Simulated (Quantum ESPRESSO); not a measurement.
## Energy of HfB2 along an even scaling of the cell

System: HfB2 (P6/mmm, 3 atoms in the cell).
Method: Kohn-Sham DFT of a periodic cell, LDA, spin-orbit coupling, PseudoDojo 0.4 FR PBE standard, no spin polarisation (Quantum ESPRESSO 7.5).

The 7 runs differ only in the geometry, by an even scaling of the cell at fixed fractional positions. The structure derives from an entry of the Crystallography Open Database.

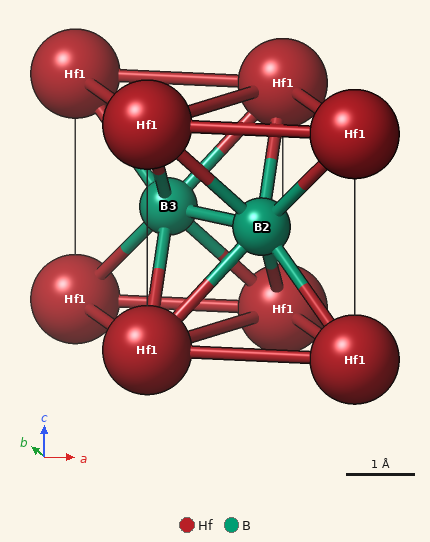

Figure 1. The structure of run 4 (ball-and-stick view of the cell of the calculation, seen slightly off an axis; atoms are numbered from 1 in the order of the input). An atom can appear more than once, as a periodic image.

### Input of run 4
```
&CONTROL
  calculation = 'scf'
  prefix = 'pwscf'
  outdir = './tmp'
  pseudo_dir = './pseudo'
  tprnfor = .true.
  tstress = .true.
  disk_io = 'nowf'
/
&SYSTEM
  ibrav = 0
  nat = 3
  ntyp = 2
  ecutwfc = 76
  nbnd = 30
  input_dft = 'pz'
  occupations = 'smearing'
  smearing = 'fd'
  degauss = 0.00367493
  noncolin = .true.
  lspinorb = .true.
/
&ELECTRONS
  conv_thr = 6d-10
  electron_maxstep = 120
  mixing_beta = 0.5
/
ATOMIC_SPECIES
Hf   178.4900 Hf.upf
B     10.8100 B.upf
CELL_PARAMETERS angstrom
   3.1400000000    0.0000000000    0.0000000000
  -1.5700000000    2.7193197679    0.0000000000
   0.0000000000    0.0000000000    3.4800000000
ATOMIC_POSITIONS crystal
Hf     0.0000000000    0.0000000000    0.0000000000
B      0.6666666667    0.3333333333    0.5000000000
B      0.3333333333    0.6666666667    0.5000000000
K_POINTS automatic
8 8 7 0 0 0
```

Command:
```bash
OMP_NUM_THREADS=1 pw.x -in pw.in > pw.out
```

Run 2 differs from it as follows:
```diff
-   3.1400000000    0.0000000000    0.0000000000
-  -1.5700000000    2.7193197679    0.0000000000
-   0.0000000000    0.0000000000    3.4800000000
+   3.0975623654    0.0000000000    0.0000000000
+  -1.5487811827    2.6825676982    0.0000000000
+   0.0000000000    0.0000000000    3.4329672075
```

### Results, with one run withheld

```csv
run,volume per atom (Å³),"free energy per atom, from the lowest run given (meV)",pressure (GPa)
1,9.311,13.30,11.54
2,9.509,?,?
3,9.707,0.00,−0.50
4,9.905,3.77,−5.67
5,10.103,13.66,−10.35
6,10.301,29.03,−14.59
7,10.499,49.42,−18.43
```

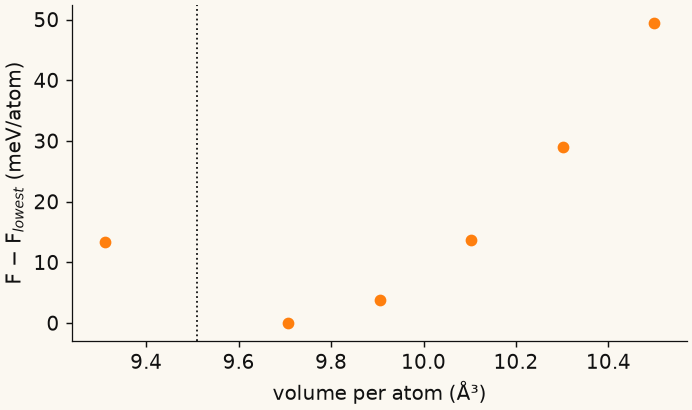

Figure 2. Free energy per atom of the runs given; the dotted line marks run 2.

What should run 2 give?

A cubic polynomial in V^(−2/3) (the Birch–Murnaghan form), fitted to the 6 runs given, misses them by at most 0.01 meV per atom. With x = V^(−2/3) − 0.21605 Å⁻², it reads F = 5.8459 − 2978.9 x + 3.7837e+05 x² − 1.1887e+05 x³ (meV per atom). At run 2 it gives 2.94 meV per atom, and the run itself gives 2.94. The slope of the fit gives a pressure −dF/dV of 5.28 GPa there, and the run prints 5.22 GPa. The two needn't agree exactly: the fit is approximate, and the printed stress carries an error of its own. The fit has its minimum at 9.691 Å³ per atom, where V d²F/dV² gives 268 GPa. Cell shape and fractional positions are held, so this is the stiffness under even scaling; the relaxed bulk modulus wasn't computed.

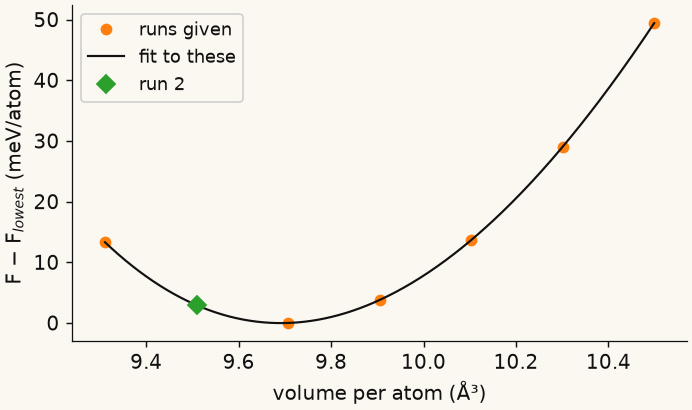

Figure 3. The fit and the withheld run.

### Some lines of the output (run 2)
```
[...]
     unit-cell volume          =     192.5028 (a.u.)^3
     number of k points=    40  Fermi-Dirac smearing, width (Ry)=  0.0037
     total energy              =    -124.66192693 Ry
     total energy              =    -124.73121590 Ry
     total energy              =    -124.73507307 Ry
     total energy              =    -124.73522489 Ry
     total energy              =    -124.73523479 Ry
     total energy              =    -124.73523663 Ry
     total energy              =    -124.73523669 Ry
     the Fermi energy is    17.1961 ev
!    total energy              =    -124.73523669 Ry
     The total energy is F=E-TS. E is the sum of the following terms:
     Computing stress (Cartesian axis) and pressure
          total   stress  (Ry/bohr**3)                   (kbar)     P=       52.21
```

Notes: Further notes kept with the run: potentials made for another functional. Points of doubt noted for this run: potentials made for another functional.

Timing: 7 timed runs behind this (LDA single point with spin-orbit coupling; inputs of 3 atoms) needed 42 to 56 s of wall time each (median 52 s), on one thread of Intel Xeon Platinum 8581C (Emerald Rapids). The hosts were shared with other jobs.
